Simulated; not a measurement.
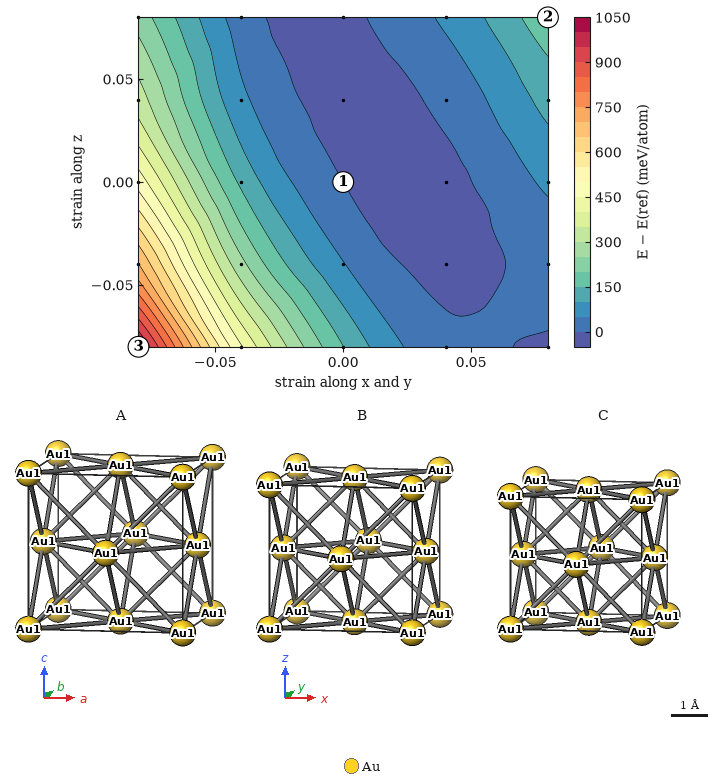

Solid Au (Fm-3m): the cell is strained equally along x and y and separately along z, with the atoms kept at their fractional coordinates. x, y and z are the Cartesian axes of the input. The map is interpolated between the computed points (dots). The frames are shuffled; each belongs to one numbered point. A ball-and-stick model of the conventional cell (4 times the calculation's cell), seen slightly off an axis. Lengths and directions refer to the drawn axes.

Level of theory: DFT PBE, scalar-relativistic, plane waves, PAW. Settings: plane-wave cutoff 420 eV; k-point mesh 20 × 20 × 20; occupations gaussian; smearing width 0.15 eV; no spin polarisation. Energies (free energies at the smearing named) are counted from the cell as listed in its source, which wasn't relaxed.

> Which frame belongs to which numbered point?

Point 1 is frame B, at (0.000, 0.000) and 0 meV/atom; 2 is frame A, at (0.080, 0.080) and 185 meV/atom; 3 is frame C, at (−0.080, −0.080) and 1012 meV/atom. In pairs of (strain along x and y; strain along z): the lowest computed point lies at (0.000, 0.040) (−18 meV/atom), the highest at (−0.080, −0.080) (1012 meV/atom). The valley is tilted: raising the in-plane strain is made harder by raising the strain along z. Over the ranges scanned the energy rises more along the first axis, the in-plane strain. The pressure runs from −14.7 GPa at (0.080, 0.080) to 98.8 GPa at (−0.080, −0.080).

Run times: 24 of the runs behind this (PBE single point) took 2.6 to 11 s of wall time each (median 7.2 s), on one thread of Arm Neoverse V1. Launch command: `dft run input.yaml --threads 1 --pin off --max-ram 2560MiB --backend cpu --events-out ev --progress --plain --runs-dir out`. The hosts were shared, so the times are rough. The program was a development build.
